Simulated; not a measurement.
This input was run:

```
crystal:
  lattice:
    - [3.0613767659, 1.7674866999, 3.9478644729]
    - [-3.0613767659, 1.7674866999, 3.9478644729]
    - [0.0, -3.5349733997, 3.947864473]
  atoms:
    - { symbol: B, position: [0.0156755065, 0.0156755065, 0.324663046] }
    - { symbol: B, position: [0.0156755065, 0.324663046, 0.0156755065] }
    - { symbol: B, position: [0.8217969082, 0.2725904236, 0.8217969082] }
    - { symbol: B, position: [0.8217969082, 0.8217969082, 0.2725904236] }
    - { symbol: B, position: [0.2725904236, 0.8217969082, 0.8217969082] }
    - { symbol: B, position: [0.7274095764, 0.1782030918, 0.1782030918] }
    - { symbol: B, position: [0.1782030918, 0.7274095764, 0.1782030918] }
    - { symbol: B, position: [0.1782030918, 0.1782030918, 0.7274095764] }
    - { symbol: B, position: [0.9843244935, 0.675336954, 0.9843244935] }
    - { symbol: B, position: [0.9843244935, 0.9843244935, 0.675336954] }
    - { symbol: B, position: [0.675336954, 0.9843244935, 0.9843244935] }
    - { symbol: B, position: [0.324663046, 0.0156755065, 0.0156755065] }
    - { symbol: As, position: [0.6007980163, 0.6007980163, 0.6007980163] }
    - { symbol: As, position: [0.3992019837, 0.3992019837, 0.3992019837] }
basis:
  ecutwfc: 420
kpoints:
  mp_grid: { grid: [6, 6, 6] }
hamiltonian:
  xc: pbesol
scf:
  occupations: { method: gaussian, width: 0.02 }
output:
  eigenvalues: true
  states_by_energy: {}
checkpoint:
  read: start.run
  write: ck
  compress: false
  write_wavefunctions: false
  write_every: 100000
```

Run as:
```bash
dft run input.yaml --threads 4 --pin off --max-ram 12288MiB --backend cpu --events-out ev --progress --plain --runs-dir out
```

What does rigid-band transport give for the Seebeck coefficient?

At 300 K and 10¹⁹ cm⁻³ the Seebeck coefficient is 469 μV/K for holes and −297 μV/K for electrons; the larger size for holes shows the larger density-of-states mass of the valence band. At 300 K it goes from 667 to 97 μV/K for holes and from −492 to −33 μV/K for electrons between 10¹⁸ cm⁻³ and 10²¹ cm⁻³, so its size falls as carriers are added. At 10¹⁹ cm⁻³ the hole value goes from 469 to 620 μV/K on heating to 900 K. The largest power factor over τ is for p type at 10²¹ cm⁻³ and 900 K, about 13 × 10¹¹ W m⁻¹ K⁻² s⁻¹.

The bands are interpolated from a finite k mesh, so the values are approximate.

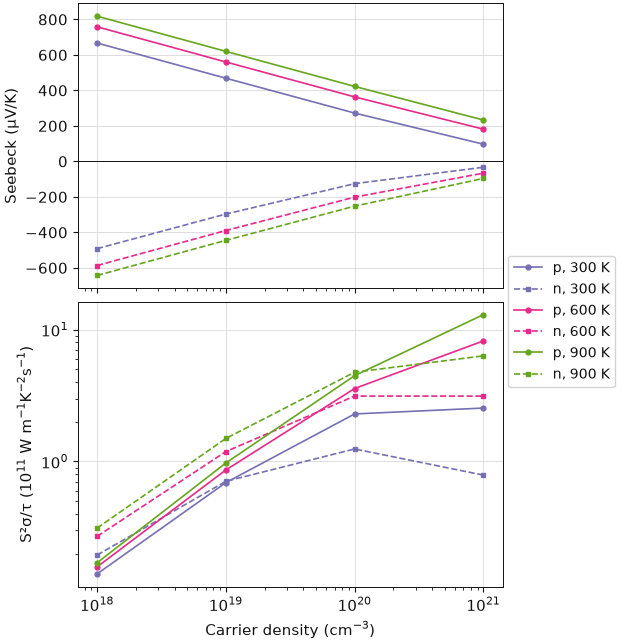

Seebeck coefficient and power factor over the relaxation time against doping (rigid bands, constant relaxation time, mean of three directions).

Timing: the calculation behind this (14 atoms in its input, 3 SCF iterations) took 9.9 min of wall time on 4 threads of Intel Xeon Platinum 8375C (Ice Lake), with a peak memory of 1.6 GiB. The host was shared, so the time is rough. The program was a development build.
